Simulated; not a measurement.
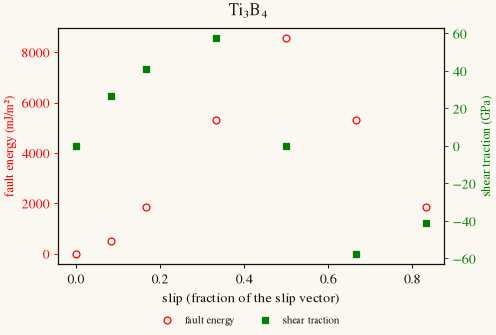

Plotted: fault energy and shear traction against slip for Ti₃B₄, space group Immm (No. 71).

Starting cell:
```yaml
crystal:
  lattice:
    - [-3.03932, 0.00000, 0.00000]
    - [0.00000, -3.26112, 0.00000]
    - [0.00000, 0.00000, 13.74700]
  atoms:
    - { symbol: Ti, position: [0.00000, 0.50000, 0.43517] }
    - { symbol: Ti, position: [0.50000, 0.00000, 0.93517] }
    - { symbol: Ti, position: [0.50000, 0.00000, 0.56483] }
    - { symbol: Ti, position: [0.00000, 0.50000, 0.06483] }
    - { symbol: Ti, position: [0.50000, 0.50000, 0.25000] }
    - { symbol: Ti, position: [0.00000, 0.00000, 0.75000] }
    - { symbol: B, position: [0.00000, 0.50000, 0.61832] }
    - { symbol: B, position: [0.50000, 0.00000, 0.11832] }
    - { symbol: B, position: [0.50000, 0.00000, 0.38168] }
    - { symbol: B, position: [0.00000, 0.50000, 0.88168] }
    - { symbol: B, position: [0.50000, 0.50000, 0.68565] }
    - { symbol: B, position: [0.00000, 0.00000, 0.18565] }
    - { symbol: B, position: [0.50000, 0.50000, 0.81435] }
    - { symbol: B, position: [0.00000, 0.00000, 0.31435] }
```

Computed with an electronic-structure code: rigid slide of a crystal across a plane by tilting cell vector c, one fault a cell, unrelaxed, by plane-wave density functional theory with PAW datasets, free energies less that of the undisturbed cell; scalar-relativistic. Level: PBE, no spin polarisation.

```tsv
setting	value
wave cutoff	420 eV
k mesh	13×12×3
occupations	Gaussian
smearing width	0.15 eV
k shift	(0, 0, 0) (mesh steps)
start	relaxed
height of the cut	0 (fraction of cell vector c)
slip vector	(1, -1) (multiples of cell vectors a and b)
```

The points at slip 0.6667 and 0.8333 follow from computed ones by symmetry.

Tabulate the plotted points.

```json
{"slip (fraction of the slip vector)": "0.0000", "fault energy (mJ/m²)": "0.0", "shear traction (GPa)": "0"}
{"slip (fraction of the slip vector)": "0.0833", "fault energy (mJ/m²)": "513.7", "shear traction (GPa)": "27"}
{"slip (fraction of the slip vector)": "0.1667", "fault energy (mJ/m²)": "1838.7", "shear traction (GPa)": "41"}
{"slip (fraction of the slip vector)": "0.3333", "fault energy (mJ/m²)": "5295.6", "shear traction (GPa)": "57"}
{"slip (fraction of the slip vector)": "0.5000", "fault energy (mJ/m²)": "8551.0", "shear traction (GPa)": "0"}
{"slip (fraction of the slip vector)": "0.6667", "fault energy (mJ/m²)": "5295.6", "shear traction (GPa)": "-57"}
{"slip (fraction of the slip vector)": "0.8333", "fault energy (mJ/m²)": "1838.7", "shear traction (GPa)": "-41"}
```

Keep in mind: atoms far too close at some points of the scan.

Cost: 5 of the runs behind this (PBE single point; inputs of 14 atoms) needed 21 to 72 s of wall time each (median 53 s), on 2 threads of Arm Neoverse V2. Launch command: `dft run input.yaml --threads 2 --pin off --max-ram 5120MiB --backend cpu --events-out ev --progress --plain --runs-dir out`. The hosts were shared, so the times are rough. The program was a development build.
